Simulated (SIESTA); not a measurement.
# LuP: 7 runs along one coordinate

System: LuP (2 atoms in the cell).
Method: Kohn-Sham DFT of a periodic cell, PBE, PseudoDojo 0.4 standard NC, numerical atomic orbitals, no spin polarisation (SIESTA 5.4.2).

The 7 runs differ only in the geometry, by an even scaling of the cell at fixed fractional positions. The structure derives from a Materials Project entry.

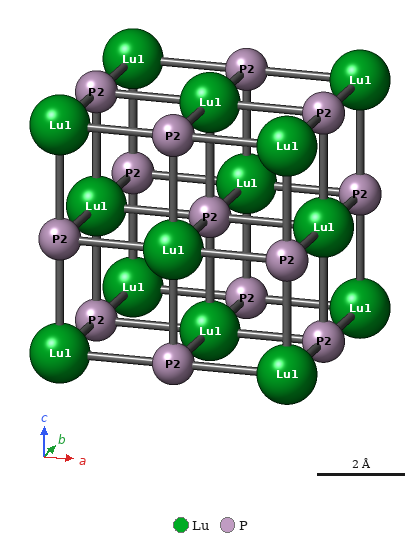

Figure 1. The structure of run 4 (ball-and-stick view of the cell 4 times as large as that of the calculation, set on its symmetry axes, seen slightly off an axis; atoms are numbered from 1 in the order of the input).

**Input of run 4**
```
SystemName                      LuP
SystemLabel                     LuP
NumberOfSpecies                 2
NumberOfAtoms                   2
%block ChemicalSpeciesLabel
  1  71 Lu
  2  15 P
%endblock ChemicalSpeciesLabel
%include structure.fdf

%block kgrid.MonkhorstPack
    8   0   0  0.0
    0   8   0  0.0
    0   0   8  0.0
%endblock kgrid.MonkhorstPack
XC.Functional                   GGA
XC.Authors                      PBE
PAO.BasisSize                   DZP
PAO.EnergyShift                 0.002 Ry
Mesh.Cutoff                     500 Ry
OccupationFunction              FD
ElectronicTemperature           0.05 eV
MaxSCFIterations                120
SCF.MustConverge                false
SCF.Mixer.Method                Pulay
SCF.Mixer.Weight                0.25
SCF.Mixer.History               8
SCF.DM.Tolerance                5.0e-05
SCF.H.Tolerance                 1.0e-03 eV
WriteForces                     true
Charge.Mulliken                 end
Charge.Hirshfeld                end
Charge.Voronoi                  end
SaveRho                         true
SaveElectrostaticPotential      true
```

**File structure.fdf of run 4**
```
LatticeConstant                 1.0 Ang
%block LatticeVectors
     0.0000000000     2.7618574834     2.7618574834
     2.7618574834     0.0000000000     2.7618574834
     2.7618574834     2.7618574834     0.0000000000
%endblock LatticeVectors
AtomicCoordinatesFormat         Fractional
%block AtomicCoordinatesAndAtomicSpecies
     0.0000000000     0.0000000000     0.0000000000  1  Lu
     0.5000000000     0.5000000000     0.5000000000  2  P
%endblock AtomicCoordinatesAndAtomicSpecies
```

Command:
```bash
siesta LuP.fdf > LuP.out 2>&1
```

Lattice vectors (Å) and fractional positions of run 4:
```
   0.000000    2.761857    2.761857
   2.761857    0.000000    2.761857
   2.761857    2.761857    0.000000
Lu  0.000000  0.000000  0.000000
P   0.500000  0.500000  0.500000
```

Run 6 has the same physical settings and fractional positions; its lattice vectors (Å) are:
```
   0.000000    2.798202    2.798202
   2.798202    0.000000    2.798202
   2.798202    2.798202    0.000000
```

**Results, with one run withheld**

| run | volume per atom (Å³) | free energy per atom, from the lowest run given (meV) | pressure (GPa) |
| --- | --- | --- | --- |
| 1 | 19.803 | 19.54 | 5.68 |
| 2 | 20.224 | 7.52 | 3.49 |
| 3 | 20.646 | 1.12 | 1.40 |
| 4 | 21.067 | 0.00 | −0.48 |
| 5 | 21.488 | 3.44 | −2.10 |
| 6 | 21.910 | ? | ? |
| 7 | 22.331 | 22.44 | −4.97 |

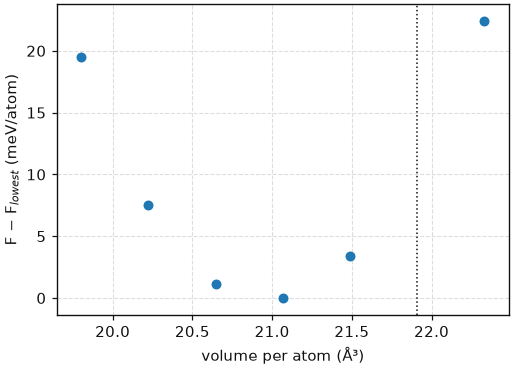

Figure 2. Free energy per atom of the runs given; the dotted line marks run 6.

Estimate the energy of run 6 from the others.

A cubic polynomial in V^(−2/3) (the Birch–Murnaghan form), fitted to the 6 runs given, misses them by at most 0.04 meV per atom. With x = V^(−2/3) − 0.13180 Å⁻², it reads F = −0.13061 + 372.4 x + 7.6583e+05 x² + 8.4663e+05 x³ (meV per atom). At run 6 it gives 11.08 meV per atom, and the run itself gives 11.06. The slope of the fit gives a pressure −dF/dV of −3.64 GPa there, and the run prints −3.66 GPa. The fit has its minimum at 20.957 Å³ per atom, where V d²F/dV² gives 90 GPa: the bulk modulus at this level, since symmetry fixes the shape and the positions.

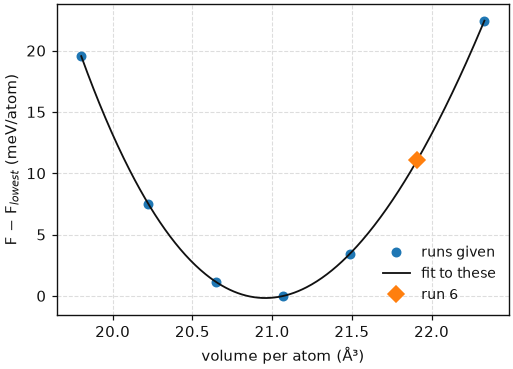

Figure 3. The fit and the withheld run.

**Some lines of the output (run 6)**
```
[...]
outcell: Cell volume (Ang**3)        :     43.8195
stepf: Fermi-Dirac step function
siesta: Etot    =     -6896.957904
siesta: FreeEng =     -6896.958535
        iscf     Eharris(eV)        E_KS(eV)     FreeEng(eV)     dDmax    Ef(eV) dHmax(eV)
siesta: E_KS(eV) =            -6898.2761
siesta: E_KS - E_eggbox =     -6898.2761
siesta: Etot    =     -6898.276137
siesta: FreeEng =     -6898.278424
siesta:         Fermi =      -5.869734
siesta: Cell volume =         43.819471 Ang**3
    Orbital volume contribution        =           3.308131 eV
```

Notes: With a small basis of atomic orbitals these values can differ much from converged plane-wave results.

Time and hardware: 7 timed runs behind this (PBE single point; inputs of 2 atoms) took 78 to 91 s of wall time each (median 84 s), on one thread of Arm Neoverse V1. Launch command of the longest: `siesta < LuP.fdf > LuP.out 2>&1`. The hosts were shared with other jobs, which can slow a run.
